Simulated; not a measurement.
System: CaF₂, space group Fm-3m (No. 225).

Structure:
```
CELL_PARAMETERS angstrom
0.00000 2.73125 2.73125
2.73125 0.00000 2.73125
2.73125 2.73125 0.00000
ATOMIC_POSITIONS crystal
Ca 0.00000 0.00000 0.00000
F 0.25000 0.25000 0.25000
F 0.75000 0.75000 0.75000
```

Method: biaxial strain in the xy plane and strain along z of a crystal, fractional coordinates fixed, by plane-wave density functional theory with PAW datasets, free energies less that of the undisturbed cell, pressure positive in compression. Level: PBE, no spin polarisation.

- wave cutoff: 420 eV
- k mesh: 8×8×8
- occupations: Gaussian
- smearing width: 0.05 eV
- k shift: (0, 0, 0) (mesh steps)
- start: as given

What does the calculation give for the map of the energy change and pressure over strain zz and strain xx = yy? The grid: strain zz −0.08, −0.04, 0, 0.04, 0.08 ; strain xx = yy −0.08, −0.04, 0, 0.04, 0.08.

At the origin the energy is lower than all eight neighbouring grid points, so a minimum lies at or close to the given structure. The energy change is least, 0 meV/atom, at strain zz of 0 and strain xx = yy of 0, and largest, 323 meV/atom, at strain zz of −0.08 and strain xx = yy of −0.08. Near the origin the softest direction lies along strain zz, turned by about 18° so that strain xx = yy takes the opposite sign; the curvature across the valley is 3.3 times that along it. The pressure is least, −10.07 GPa, at strain zz of 0.08 and strain xx = yy of 0.08, and largest, 39.84 GPa, at strain zz of −0.08 and strain xx = yy of −0.08.

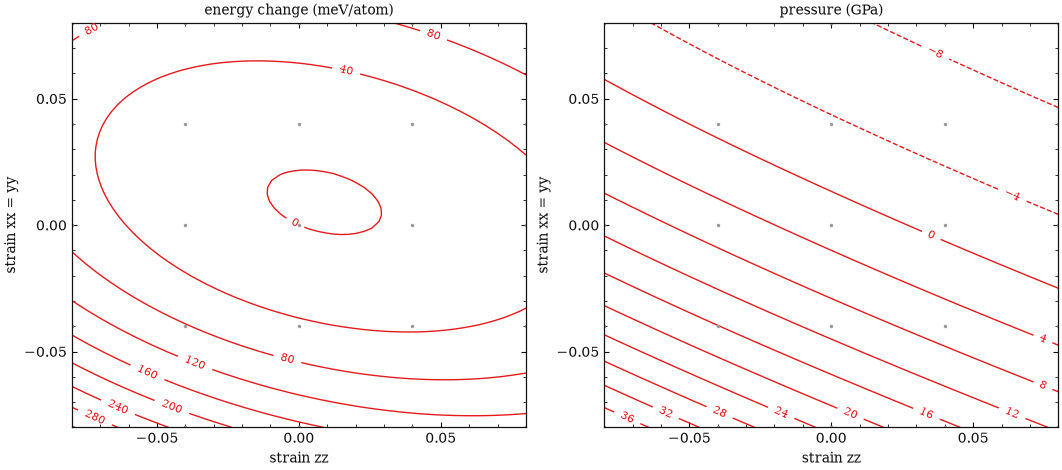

Limits of the calculation: reference crystal is not relaxed.

Time and hardware: 25 of the runs behind this (PBE single point; inputs of 3 atoms) needed 0.56 to 1.5 s of wall time each (median 0.99 s), on one thread of Arm Neoverse V1 or Intel Xeon 6975P-C (Granite Rapids). Launch command: `dft run input.yaml --threads 1 --pin off --max-ram 2560MiB --backend cpu --events-out ev --progress --plain --runs-dir out`. The hosts were shared, and the program was a development build.
